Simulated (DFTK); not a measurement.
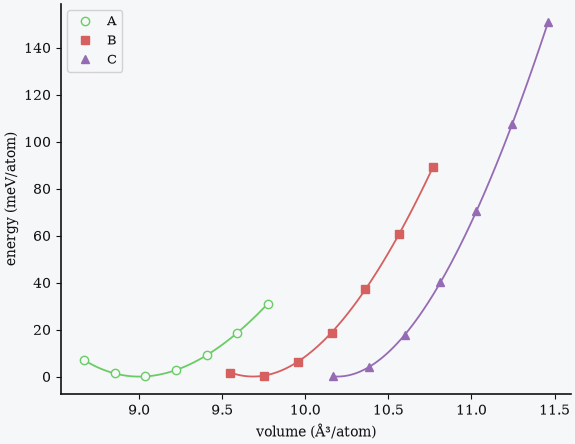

Plotted: energy against volume, with one curve for each compound, for MgO, TaN and TiC (all in space group Fm-3m (No. 225)). The labels are replaced by letters.

Computed with DFTK 0.8.2: plane-wave DFT, no spin polarisation; energies at scaled volumes of the given cell, shape and fractions fixed, counted from the fit's minimum, third-order Birch-Murnaghan fit. Level: LDA.

k mesh 7×7×7; occupations Fermi–Dirac; smearing width 0.05 eV; potentials dojo.nc.sr.lda.v0_4_1.standard; wave cutoff 1143 eV.

**Which letter stands for which compound?**

A: MgO; B: TiC; C: TaN.

Keep in mind: the fit and the printed pressures may not fully agree, or the minimum may lie near the end of the range (TaN).

Time and hardware: 3 timed runs behind this (LDA equation of state) took 5.6 to 7.7 min of wall time each, on one thread of AMD EPYC 7R43 (Zen 3) or Intel Xeon Platinum 8259CL (Skylake/Cascade Lake). Shared hosts.
